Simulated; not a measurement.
# Run report: ZrSe$_{3}$, Wannier-function calculation (part 1 of 2)

ZrSe$_{3}$ (P2₁/m, 8 atoms in the cell), computed with maximally localised Wannier functions of r2SCAN bands, plane waves, PAW, no spin polarisation.

The structure derives from an entry of the Crystallography Open Database. The geometry comes from this level: r2scan-rvv10. It belongs to a series of runs on one base structure; here: metal d and anion p.

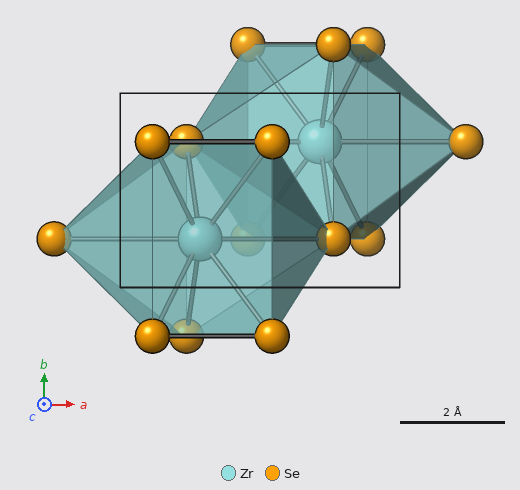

*The structure as given in the input (polyhedral view of the cell of the calculation, along the c axis; polyhedra are completed across the faces of the cell).*

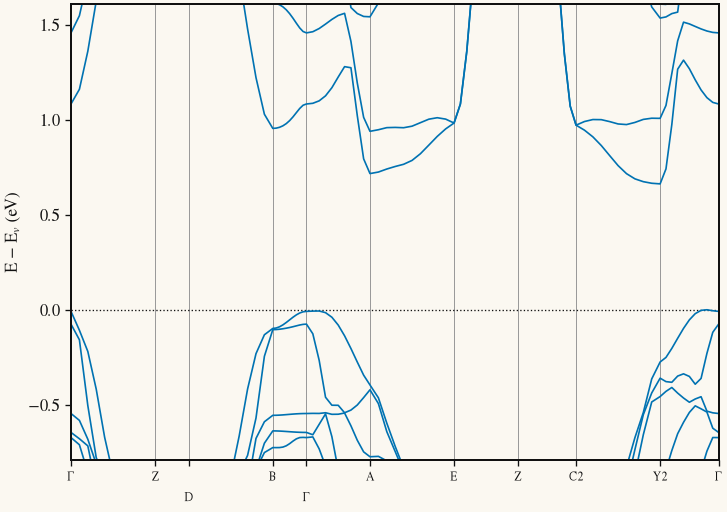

*Band structure along Γ–Z–D–B–Γ–A–E–Z–C2–Y2–Γ, with energies from the valence-band top.*

There is a gap of 0.66 eV on this path, indirect, from between Y2 and Γ to Y2.

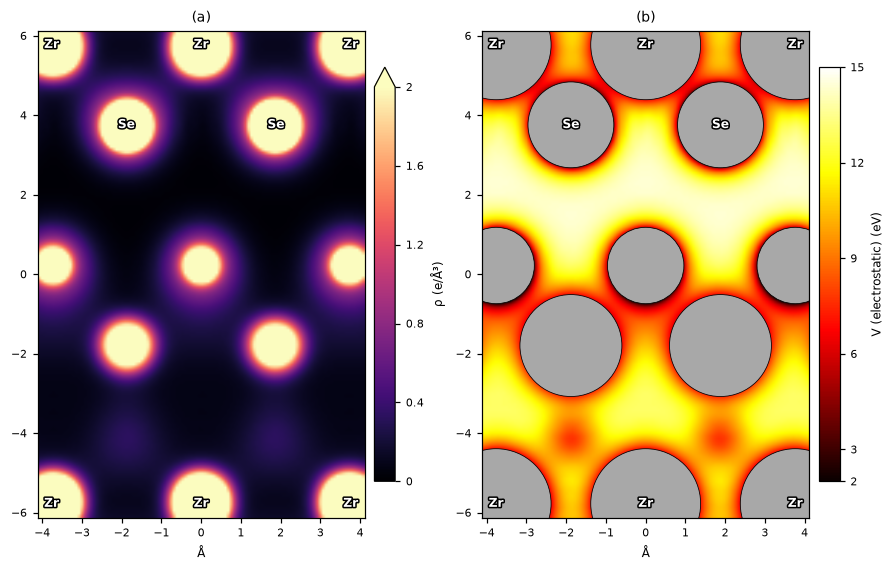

*(a) valence pseudo-density; (b) electrostatic potential (local pseudopotential plus Hartree) felt by an electron on the (101) plane of the conventional cell. Grey discs, where drawn, cover atomic cores.*

Atoms in the plane: Zr and Se. Zr–Se (2.76 Å): ρ is about 0.35 e/Å³ halfway. Away from the nuclei the density in this plane falls to 0.02 e/Å³ at its lowest. Outside the cores the potential energy rises away from the atoms and is highest about 2.2 Å from the nearest atoms; outside the discs it spans about 12 eV, and its zero is arbitrary. In a PAW calculation such maps are meaningful between the atoms, not at the nuclei.

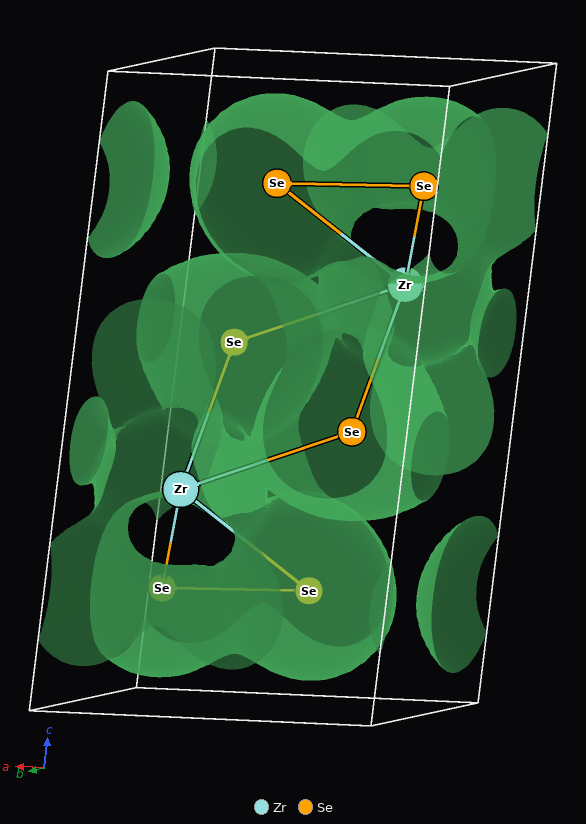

*Isosurface of the valence charge density (pseudo) at 0.2 e/Å³ (green), seen at an oblique angle. Sticks mark near contacts. The outline is the cell set on symmetry axes.*

At this value the density is joined into sheets; it holds about 90 % of the electrons treated as valence (semicore included). On the grid the lowest density along these lines, outside the cores, is 0.65 e/Å³ (Se–Se, 2.35 Å), 0.36 e/Å³ (Zr–Se, 2.73 Å) and 0.26 e/Å³ (Zr–Se, 2.89 Å).

These pictures come from the run below.

### The input
```yaml
crystal:
  lattice:
    - [5.4567403272, 0.0, -0.0048202119]
    - [0.0, 3.7637500443, 0.0]
    - [-1.2480607783, 0.0, 9.3973264255]
  atoms:
    - { symbol: Zr, position: [0.2855626223, 0.25, 0.6562981097] }
    - { symbol: Zr, position: [0.7144373777, 0.75, 0.3437018903] }
    - { symbol: Se, position: [0.7630853473, 0.25, 0.5547516656] }
    - { symbol: Se, position: [0.2369146527, 0.75, 0.4452483344] }
    - { symbol: Se, position: [0.4564100389, 0.25, 0.1734311406] }
    - { symbol: Se, position: [0.5435899611, 0.75, 0.8265688594] }
    - { symbol: Se, position: [0.8849707464, 0.25, 0.167758858] }
    - { symbol: Se, position: [0.1150292536, 0.75, 0.832241142] }
kpoints:
  mp_grid: { grid: [4, 6, 2] }
  band_path:
    path:
      - [0.0, 0.0, 0.0]
      - [0.0, 0.5, 0.0]
      - [2.853831856457e-20, 0.5, 0.5]
      - [2.853831856457e-20, 0.0, 0.5]
      - [0.0, 0.0, 0.0]
      - [-0.5, 0.0, 0.5]
      - [-0.5, 0.5, 0.5]
      - [0.0, 0.5, 0.0]
      - [-0.5, 0.5, 1.318960123257e-19]
      - [-0.5, 0.0, 1.318960123257e-19]
      - [0.0, 0.0, 0.0]
    npoints: 10
hamiltonian:
  xc: r2scan
scf:
  occupations: { method: fixed }
  n_extra_bands: 6
output:
  forces: false
  stress: false
  eigenvalues: true
  wannier:
    kmesh: [4, 4, 2]
    projections: [{ species: Zr, l: d, shell: 4 }, { species: Se, l: p, shell: 4 }]
    minimise: true
    write_hr: true
    conv_tol: 1.0e-08
    max_iter: 3000
  write_density: true
  write_potential: true
  elf: true
  volumetric_format: npy
```

### File wannier.win
```
! dft wannier90 interface
! projections by site (counted from 0) and shell: 0 4D, 1 4D, 2 4P, 3 4P, 4 4P, 5 4P, 6 4P, 7 4P
! states of the run's bands (counted from 1): 45-60, combinations of 61-73
! their least projectability: 0.4668
num_bands = 28
num_wann  = 28
num_iter  = 2000
conv_tol = 1e-8
conv_window = 5
guiding_centres = true
shell_list = 1 2 4 3
write_hr = true

begin unit_cell_cart
Ang
             5.4567403272                      0.0            -0.0048202119
                      0.0             3.7637500443                      0.0
            -1.2480607783                      0.0             9.3973264255
end unit_cell_cart

begin atoms_frac
Zr              0.2855626223                     0.25             0.6562981097
Zr              0.7144373777                     0.75             0.3437018903
Se              0.7630853473                     0.25             0.5547516656
Se              0.2369146527                     0.75             0.4452483344
Se              0.4564100389                     0.25             0.1734311406
Se              0.5435899611                     0.75             0.8265688594
Se              0.8849707464                     0.25              0.167758858
Se              0.1150292536                     0.75              0.832241142
end atoms_frac

mp_grid = 4 4 2
```

Launch command:
```bash
dft run input.yaml --threads 4 --pin off --max-ram 5529MiB --backend cpu --events-out ev --progress --plain --runs-dir out
```

### Log
```
scf.n_extra_bands = 6 over 60 filled bands (N_el = 120.0): the run solves 66 bands
Engine: dft, aarch64-unknown-linux-gnu
Pseudopotentials: kind: paw
Pseudopotential: Zr, paw, valence charge 12, recommended cutoff 500 eV (meta_gga), Zr.paw
Pseudopotential: Se, paw, valence charge 16, recommended cutoff 500 eV (meta_gga), Se.paw
Functional definition: r2SCAN
  parameter k0 = 0.174
  parameter k1 = 0.065
  parameter a1 = 4.9479
  exchange = r2scan_x(k0 = k0, k1 = k1, a1 = a1)
  correlation = r2scan_c
Crystal: 8 atoms, lattice volume = 192.978 Å³
Basis set: ecut = 500 eV, 4869 PW (Γ), exchange–correlation on 160×120×288 points (64 copies of the dense FFT grid, shifted against one another)
Bands: 66, of which v1, the nominal top of the filled ones, is band 60 counted from 1 (59 counted from 0)
Symmetry: 4 space group operations
Space group: P21/m (ITA 11), of the structure as read, at distance tolerance 5.8e-5 Å
k-points: 24 of 48
Non-local potential: Zr, projectors of the file, l = 0: 3, l = 1: 2, l = 2: 2, l = 3: 2
Non-local potential: Se, projectors of the file, l = 0: 2, l = 1: 2, l = 2: 3, l = 3: 1
PAW form: soft (Blöchl's): semilocal exchange-correlation on the pseudo side does not see the compensation charge
PAW frozen core: Zr, regenerated for the run's functional (the file was generated under x = pbe(κ = 0.804, μ = 0.2195149727645171), c = pbe(β = 0.06672455060314922))
PAW frozen core: Se, regenerated for the run's functional (the file was generated under x = pbe(κ = 0.804, μ = 0.2195149727645171), c = pbe(β = 0.06672455060314922))
PAW one-centre angular grid: Zr, 590 points (default); XC on 160 Gauss nodes
PAW one-centre angular grid: Se, 590 points (default); XC on 160 Gauss nodes
Initial density: superposition of atomic densities (neutral atoms: chi_scale 0, normalization atom), corrected by the library's trained network
Initial wavefunctions: pseudopotential atomic-orbital guess
Functional: x = r2scan, c = r2scan; τ floored in thin density (d = 2e-4 eV/Å³)
SCF iter   1: F=—  HF=-41268.586079 eV  |F-HF|=—  |Δ(HF+E_count)|=         —  Δρ=9.53e-3  dr2=3.72e-1  dr2_τ=4.95e-2  ethr=1.77e-3  ⟨swp⟩=4.5  Hψ=4779  notcnv=0  defer=79
preconditioner: auto → Resta (q_TF=auto, 2.521 Å⁻¹)  ε∞=5.6  [insulator: Δε(μ)=0.735 eV  Ē_g=8.265 eV  n_scr=56 (ndim 8)  ℏωp=17.7 eV  f_vac=0.062  ε∞_Penn≈5.6]
SCF iter   2: F=—  HF=-41268.654289 eV  |F-HF|=—  |Δ(HF+E_count)|=   6.82e-2  Δρ=3.87e-3  dr2=2.83e-2  dr2_τ=7.17e-3  ethr=3.10e-4  ⟨swp⟩=2.5  Hψ=2464  notcnv=0  defer=90
SCF iter   3: F=—  HF=-41268.660415 eV  |F-HF|=—  |Δ(HF+E_count)|=   6.13e-3  Δρ=1.81e-3  dr2=4.51e-3  dr2_τ=2.09e-4  ethr=2.36e-5  ⟨swp⟩=2.2  Hψ=3039  notcnv=0  defer=96
SCF iter   4: F=—  HF=-41268.662646 eV  |F-HF|=—  |Δ(HF+E_count)|=   2.23e-3  Δρ=4.72e-4  dr2=3.16e-4  dr2_τ=2.60e-5  ethr=3.76e-6  ⟨swp⟩=2.0  Hψ=2143  notcnv=0  defer=96
SCF iter   5: F=—  HF=-41268.662799 eV  |F-HF|=—  |Δ(HF+E_count)|=   1.53e-4  Δρ=1.36e-4  dr2=4.01e-5  dr2_τ=1.55e-6  ethr=2.63e-7  ⟨swp⟩=2.0  Hψ=2937  notcnv=0  defer=92
SCF iter   6: F=—  HF=-41268.662902 eV  |F-HF|=—  |Δ(HF+E_count)|=   1.04e-4  Δρ=3.44e-5  dr2=2.35e-6  dr2_τ=8.55e-8  ethr=3.35e-8  ⟨swp⟩=2.0  Hψ=2100  notcnv=0  defer=41
SCF iter   7: F=—  HF=-41268.662904 eV  |F-HF|=—  |Δ(HF+E_count)|=   1.59e-6  Δρ=1.03e-5  dr2=4.42e-7  dr2_τ=1.89e-8  ethr=1.96e-9  ⟨swp⟩=2.0  Hψ=2985  notcnv=0  defer=41
SCF iter   8: F=-41268.662904 eV  HF=-41268.662904 eV  |F-HF|=3.92e-9  |Δ(HF+E_count)|=   9.59e-8  Δρ=4.49e-6  dr2=5.30e-8  dr2_τ=2.11e-9  ethr=8.33e-11  ⟨swp⟩=8.7  Hψ=5967  notcnv=0
SCF 1 converged in 8 iterations: F = -41268.662904 eV  dr2 = 5.30e-8
  greatest PAW one-centre occupation: 1.000 electrons in one spin orbital (limit 2), on the Se atom at site 5 (counted from 0), in its partial waves of l = 2
NSCF: frozen V_eff on 101 k-points
NSCF: frozen V_eff on 20 k-points
the Wannier pass solved 20 of the 32 points of its mesh, and has the states at the others by symmetry: states obtained by the crystal's operations at points that were solved too leave a residual of 2.90e-13 eV (read by the count's bands and the next), within 1.67e-5 eV
NSCF: frozen V_eff on 20 k-points
the Wannier pass solved 20 of the 32 points of its mesh, and has the states at the others by symmetry: states obtained by the crystal's operations at points that were solved too leave a residual of 3.58e-13 eV (read by the count's bands and the next), within 1.67e-5 eV
SCF converged after 8 iterations
Free energy (F): -41268.662904 eV
Harris-Foulkes:  -41268.662904 eV  (|F-HF|=3.92e-9)
Internal energy: -41268.662904 eV  (E = F + TS)
E sigma→0 (E₀):  -41268.662904 eV
Fermi energy:    9.083977 eV
--- Per-component energies (eV) ---
  E_band       = -2580.541120
  E_kinetic    = 1378.642568
  E_local      = -16490.582754  (includes V_loc(G=0)·N_el)
  E_nonlocal   = -3415.232355
  E_hartree    = 7935.170829
  E_xc         = -904.583128
  E_vxc        = -1060.203777  (∫ρ·V_xc dr)
  E_paw        = -17490.822430  (= ΣΔE_a)
  E_vpaw       = 1081.011820  (= ΣTr[D̂ρ^β])
  E_aug_tail   = -0.001230  (compensation charges beyond the density's cutoff)
  E_vtau       = 55.479318  (kinetic-family band-sum trace: ∫τ·v_τ [+ j·A + Jᵃ·Aᵃ] dr)
  E_ewald      = -12270.336299
  E_core_change = -10.918105  (= ΣΔE_core)
  E_smearing   = -0.000000  (= −TS)
  E_closure    = -0.000000  (closes the sum)
  Σ components = -41268.662904   (vs F -41268.662904, Δ=0.00e0)
--- Band table (eV; the first three rows and the last of 24) ---
  k-point 0: bands = ["-41.7193", "-41.7184", "-39.4986", "-39.4986", "-39.4011", "-39.4010", "-39.3970", "-39.3970", "-39.3903", "-39.3902", "-39.3605", "-39.3604", "-39.3511", "-39.3510", "-39.1914", "-39.1912", "-39.1872", "-39.1872", "-39.1700", "-39.1699", "-39.1662", "-39.1662", "-38.4239", "-38.4228", "-38.4202", "-38.4200", "-38.4108", "-38.4106", "-38.4083", "-38.4058", "-38.4024", "-38.4019", "-19.1244", "-19.0981", "-19.0202", "-19.0142", "-18.9663", "-18.9500", "-6.2622", "-5.9403", "-4.1511", "-3.1137", "-2.2713", "-2.2540", "3.1426", "3.5143", "4.5002", "4.6395", "4.7932", "5.8785", "6.0327", "6.6430", "7.1211", "8.0171", "8.2976", "8.4202", "8.4472", "8.5468", "9.0169", "9.0840", "10.1749", "10.5489", "12.0460", "12.3044", "12.4297", "12.6069"]
```

Run time: the run behind this (8 atoms in its input) took 38 s of wall time on 4 threads of Arm Neoverse V2, with a peak memory of 1.5 GiB. The host was shared with other jobs. The program was a development build.
